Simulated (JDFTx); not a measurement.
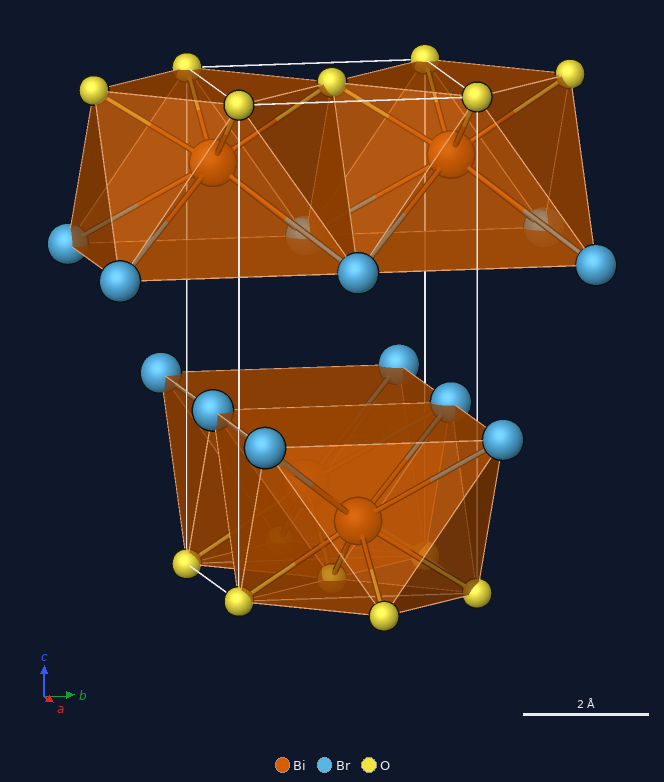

*The structure as given in the input (polyhedral view of the cell of the calculation, seen slightly off an axis; polyhedra are completed across the faces of the cell). An atom can appear more than once, as a periodic image.*

# Run report: BiBrO, band-structure run

The run: band-structure run of BiBrO (6 atoms in the cell). Method and program: Kohn-Sham DFT of a periodic cell, LDA, PseudoDojo-SR-LDA-0.4.1-standard, no spin polarisation (JDFTx 1.7.0 (patched build)).

The structure derives from an entry of the Crystallography Open Database.

### Input
```
lattice \
    7.4001675040     0.0000000000     0.0000000000 \
    0.0000000000     7.4001675040     0.0000000000 \
    0.0000000000     0.0000000000    15.2633179086
coords-type Lattice
ion Bi     0.5000000000     0.0000000000     0.8460000000 1
ion Bi     0.0000000000     0.5000000000     0.1540000000 1
ion Br     0.5000000000     0.0000000000     0.3470000000 1
ion Br     0.0000000000     0.5000000000     0.6530000000 1
ion O      0.5000000000     0.5000000000     0.0000000000 1
ion O      0.0000000000     0.0000000000     0.0000000000 1

ion-species pseudo/Bi.upf
ion-species pseudo/Br.upf
ion-species pseudo/O.upf
elec-cutoff 42 336
elec-ex-corr lda-PW
elec-smearing Fermi 0.0018374661
elec-n-bands 37
electronic-minimize nIterations 30 energyDiffThreshold 1e-06
davidson-band-ratio 1.3
forces-output-coords Cartesian
include path.kpoints
symmetries none
fix-electron-density run.$VAR

dump-name bands.$VAR
dump End Ecomponents EigStats BandEigs Kpoints Forces
```

### File path.kpoints
```
kpoint +0.0000000000 +0.0000000000 +0.0000000000 0.020000000000
kpoint +0.0000000000 +0.1000000000 +0.0000000000 0.020000000000
kpoint +0.0000000000 +0.2000000000 +0.0000000000 0.020000000000
kpoint +0.0000000000 +0.3000000000 +0.0000000000 0.020000000000
kpoint +0.0000000000 +0.4000000000 +0.0000000000 0.020000000000
kpoint +0.0000000000 +0.5000000000 +0.0000000000 0.020000000000
kpoint +0.1000000000 +0.5000000000 +0.0000000000 0.020000000000
kpoint +0.2000000000 +0.5000000000 +0.0000000000 0.020000000000
kpoint +0.3000000000 +0.5000000000 +0.0000000000 0.020000000000
kpoint +0.4000000000 +0.5000000000 +0.0000000000 0.020000000000
kpoint +0.5000000000 +0.5000000000 +0.0000000000 0.020000000000
kpoint +0.4375000000 +0.4375000000 +0.0000000000 0.020000000000
kpoint +0.3750000000 +0.3750000000 +0.0000000000 0.020000000000
kpoint +0.3125000000 +0.3125000000 +0.0000000000 0.020000000000
kpoint +0.2500000000 +0.2500000000 +0.0000000000 0.020000000000
kpoint +0.1875000000 +0.1875000000 +0.0000000000 0.020000000000
kpoint +0.1250000000 +0.1250000000 +0.0000000000 0.020000000000
kpoint +0.0625000000 +0.0625000000 +0.0000000000 0.020000000000
kpoint +0.0000000000 +0.0000000000 +0.0000000000 0.020000000000
kpoint +0.0000000000 +0.0000000000 +0.2500000000 0.020000000000
kpoint +0.0000000000 +0.0000000000 +0.5000000000 0.020000000000
kpoint +0.0000000000 +0.0833333333 +0.5000000000 0.020000000000
kpoint +0.0000000000 +0.1666666667 +0.5000000000 0.020000000000
kpoint +0.0000000000 +0.2500000000 +0.5000000000 0.020000000000
kpoint +0.0000000000 +0.3333333333 +0.5000000000 0.020000000000
kpoint +0.0000000000 +0.4166666667 +0.5000000000 0.020000000000
kpoint +0.0000000000 +0.5000000000 +0.5000000000 0.020000000000
kpoint +0.0833333333 +0.5000000000 +0.5000000000 0.020000000000
kpoint +0.1666666667 +0.5000000000 +0.5000000000 0.020000000000
kpoint +0.2500000000 +0.5000000000 +0.5000000000 0.020000000000
kpoint +0.3333333333 +0.5000000000 +0.5000000000 0.020000000000
kpoint +0.4166666667 +0.5000000000 +0.5000000000 0.020000000000
kpoint +0.5000000000 +0.5000000000 +0.5000000000 0.020000000000
kpoint +0.4500000000 +0.4500000000 +0.5000000000 0.020000000000
kpoint +0.4000000000 +0.4000000000 +0.5000000000 0.020000000000
kpoint +0.3500000000 +0.3500000000 +0.5000000000 0.020000000000
kpoint +0.3000000000 +0.3000000000 +0.5000000000 0.020000000000
kpoint +0.2500000000 +0.2500000000 +0.5000000000 0.020000000000
kpoint +0.2000000000 +0.2000000000 +0.5000000000 0.020000000000
kpoint +0.1500000000 +0.1500000000 +0.5000000000 0.020000000000
kpoint +0.1000000000 +0.1000000000 +0.5000000000 0.020000000000
kpoint +0.0500000000 +0.0500000000 +0.5000000000 0.020000000000
kpoint +0.0000000000 +0.0000000000 +0.5000000000 0.020000000000
kpoint +0.0000000000 +0.5000000000 +0.0000000000 0.020000000000
kpoint +0.0000000000 +0.5000000000 +0.2500000000 0.020000000000
kpoint +0.0000000000 +0.5000000000 +0.5000000000 0.020000000000
kpoint +0.5000000000 +0.5000000000 +0.0000000000 0.020000000000
kpoint +0.5000000000 +0.5000000000 +0.1666666667 0.020000000000
kpoint +0.5000000000 +0.5000000000 +0.3333333333 0.020000000000
kpoint +0.5000000000 +0.5000000000 +0.5000000000 0.020000000000
```

Hardware: 2 threads of Arm Neoverse V1, 24 GiB of memory available, shared host.

Command:
```bash
jdftx -c 2 -i bands.in -o bands.out
```

### Output
```
*************** JDFTx 1.7.0 (patched build) ***************

Input parsed successfully to the following command list (including defaults):
[... the input with its defaults ...]

---------- Initializing the Grid ----------
R =
[      7.40017            0            0  ]
[            0      7.40017            0  ]
[            0            0      15.2633  ]
unit cell volume = 835.857
G =
[    0.84906          0          0  ]
[          0    0.84906          0  ]
[          0          0   0.411653  ]
Minimum fftbox size, Smin = [  64  64  128  ]
Chosen fftbox size, S = [  64  64  128  ]

---------- Initializing tighter grid for wavefunction operations ----------
R =
[      7.40017            0            0  ]
[            0      7.40017            0  ]
[            0            0      15.2633  ]
unit cell volume = 835.857
G =
[    0.84906          0          0  ]
[          0    0.84906          0  ]
[          0          0   0.411653  ]
Minimum fftbox size, Smin = [  44  44  92  ]
Chosen fftbox size, S = [  48  48  96  ]

---------- Exchange Correlation functional ----------
Initalized Slater LDA exchange.
Initalized Perdew-Wang LDA correlation.

---------- Setting up pseudopotentials ----------
Width of ionic core gaussian charges (only for fluid interactions / plotting) set to 0

Reading pseudopotential file 'pseudo/Bi.upf':
  'Bi' pseudopotential, 'SLA  PW   NOGX NOGC' functional
  Generated using ONCVPSP code by D. R. Hamann
  15 valence electrons, 3 orbitals, 6 projectors, 1001 radial grid points, with lMax = 2
    5D    l: 2   occupation: 10.0   eigenvalue: -0.999159
    6S    l: 0   occupation:  2.0   eigenvalue: -0.542357
    6P    l: 1   occupation:  3.0   eigenvalue: -0.175243
  Core radius for overlap checks: 2.36 bohrs.

Reading pseudopotential file 'pseudo/Br.upf':
  'Br' pseudopotential, 'SLA  PW   NOGX NOGC' functional
  Generated using ONCVPSP code by D. R. Hamann
  7 valence electrons, 2 orbitals, 6 projectors, 1001 radial grid points, with lMax = 2
    4S    l: 0   occupation:  2.0   eigenvalue: -0.746748
    4P    l: 1   occupation:  5.0   eigenvalue: -0.294086
  Core radius for overlap checks: 1.88 bohrs.

Reading pseudopotential file 'pseudo/O.upf':
  'O' pseudopotential, 'SLA  PW   NOGX NOGC' functional
  Generated using ONCVPSP code by D. R. Hamann
  6 valence electrons, 2 orbitals, 5 projectors, 926 radial grid points, with lMax = 2
    2S    l: 0   occupation:  2.0   eigenvalue: -0.872925
    2P    l: 1   occupation:  4.0   eigenvalue: -0.338004
  Core radius for overlap checks: 1.39 bohrs.

Initialized 3 species with 6 total atoms.

Folded 50 k-points by 1x1x1 to 50 k-points.

---------- Setting up k-points, bands, fillings ----------
No reducable k-points.
Computing the number of bands and number of electrons
Calculating initial fillings.
nElectrons:  56.000000   nBands: 37   nStates: 50

----- Setting up reduced wavefunction bases (one per k-point) -----
average nbasis = 10869.320 , ideal nbasis = 10866.758

---------- Setting up ewald sum ----------
Optimum gaussian width for ewald sums = 2.787804 bohr.
Real space sum over 847 unit cells with max indices [  5  5  3  ]
Reciprocal space sum over 3549 terms with max indices [  6  6  10  ]

---------- Allocating electronic variables ----------
Reading n from file 'run.n' ... done
Initializing wave functions:  linear combination of atomic orbitals
Note: number of bands (37) exceeds available atomic orbitals (34)

----------- Band structure minimization -------------
Minimization will be done independently for each quantum number.

---- Minimization of quantum number:     0  [ +0.0000000 +0.0000000 +0.0000000 ]  0.040000000 ----
BandDavidson: Iter:   0  Eband: +0.051141470799551
BandDavidson: Iter:   1  Eband: +0.018188767285957  dEband: -3.295270e-02
BandDavidson: Iter:   2  Eband: +0.009786953249919  dEband: -8.401814e-03
BandDavidson: Iter:   3  Eband: +0.007490530080772  dEband: -2.296423e-03
[... 725 lines of inner loops ...]
BandDavidson: Iter:   9  Eband: +0.008284906734786  dEband: -1.850209e-06
BandDavidson: Iter:  10  Eband: +0.008284120492804  dEband: -7.862420e-07
BandDavidson: Converged (dEband<1.000000e-06)
	FillingsUpdate:  mu: +0.309216386  nElectrons: 56.000000

Dumping 'bands.eigStats' ...
	eMin: -0.539953 at state 46 ( [ +0.500000 +0.500000 +0.000000 ] spin 0 )
	HOMO: +0.271835 at state 25 ( [ +0.000000 +0.416667 +0.500000 ] spin 0 )
	mu  : +0.309216
	LUMO: +0.346279 at state 20 ( [ +0.000000 +0.000000 +0.500000 ] spin 0 )
	eMax: +0.668220 at state 32 ( [ +0.500000 +0.500000 +0.500000 ] spin 0 )
	HOMO-LUMO gap: +0.074444
	Optical gap  : +0.080609 at state 20 ( [ +0.000000 +0.000000 +0.500000 ] spin 0 )
Done!
```

### Results in brief

- outcome: converged
- space group (tolerance 0.01 Å): P4/nmm (129)
- electrons treated: 56
- gap on the band path: 2.03 eV
- wall time: 3.2 min (CPU time 5.6 min)
- peak memory: 0.43 GiB

### Remarks

Points of doubt noted for this run: coarse mesh. Spin–orbit coupling is left out, which matters for Bi. The k-point mesh may be coarse for a cell of this size, so the results may not be converged.
